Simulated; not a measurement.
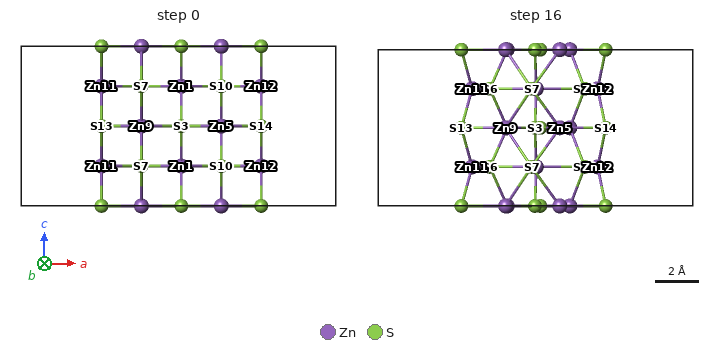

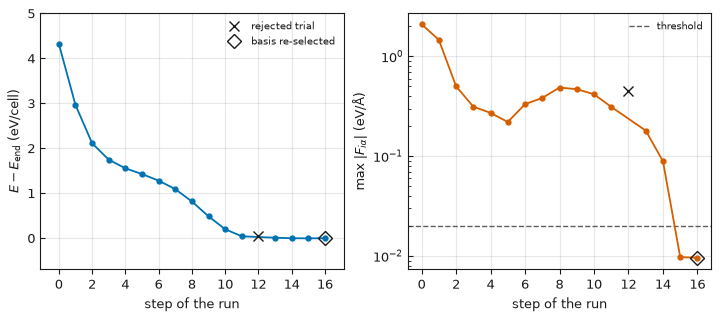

First and last geometry of a relaxation of a wire of composition ZnS, with the history of the run. The picture is a ball-and-stick view of the 2 repeat of the cell, with the vacuum cut short, seen along the b axis.

Case: wire along [1 1 0], 14 atoms a period.

All numbers below come from an electronic-structure code, DFT PBEsol, scalar-relativistic, plane waves, PAW. Settings: plane-wave cutoff 420 eV; k-point mesh 1 × 1 × 9; occupations gaussian; smearing width 0.05 eV; collinear spin; cell relaxed at fixed a, b, alpha, beta, gamma; force threshold 0.02 eV/Å; at most 45 steps.

Q: Read the history and describe the run.

A: It converged. The energy falls by 4.328 eV per cell of the calculation in 14 accepted moves (16 points after the start). Largest force component: 2.1 eV/Å at the start, 0.0096 eV/Å at the end. The line search rejected the trial step at point 12 of the run, counted from 0. At 1 point the geometry stayed and the basis and grid were re-selected for the new cell (energy shift of 2.1 meV per cell of the calculation at most each time). The atom that moves furthest relative to the centre of the atoms is an S atom (1.62 Å). By element the largest moves are S 1.62 Å, Zn 1.27 Å. Along the periodic axis the drawn cell goes c 7.574 → 7.411 Å (−2.1 %). Near-neighbour distances that change, for instance: S–Zn 4.441 → 2.462 Å, S–Zn 2.319 → 2.159 Å, S–Zn 2.319 → 2.462 Å, S–Zn 2.319 → 2.424 Å. New near contacts form, among them: S–Zn (4.44 → 2.46 Å). Among the angles between lasting bonds that change: Zn–S–Zn 109.5° → 65.0°, S–Zn–S 109.5° → 136.9°, Zn–S–Zn 109.5° → 82.5°. The program noted that the starting moments weren't kept. The run took 12 min on 4 threads of Intel(R) Xeon(R) Platinum 8259CL CPU @ 2.50GHz (Skylake/Cascade Lake), on a shared host, peak memory 2.5 GiB.

```
step  E − E(0), meV/atom  largest force component, eV/Å                      note
   0                0.00                         2.1037                          
   1              -97.19                         1.4678                          
   2             -158.15                         0.5028                          
   3             -184.31                         0.3137                          
   4             -198.00                         0.2719                          
   5             -207.21                         0.2203                          
   6             -217.56                         0.3323                          
   7             -231.11                         0.3839                          
   8             -250.75                         0.4877                          
   9             -274.33                         0.4699                          
  10             -294.87                         0.4180                          
  11             -306.07                         0.3122                          
  12             -305.26                         0.4538                  rejected
  13             -308.35                         0.1806                          
  14             -309.15                         0.0890                          
  15             -309.30                         0.0097                          
  16             -309.15                         0.0096  same geometry, new basis
```
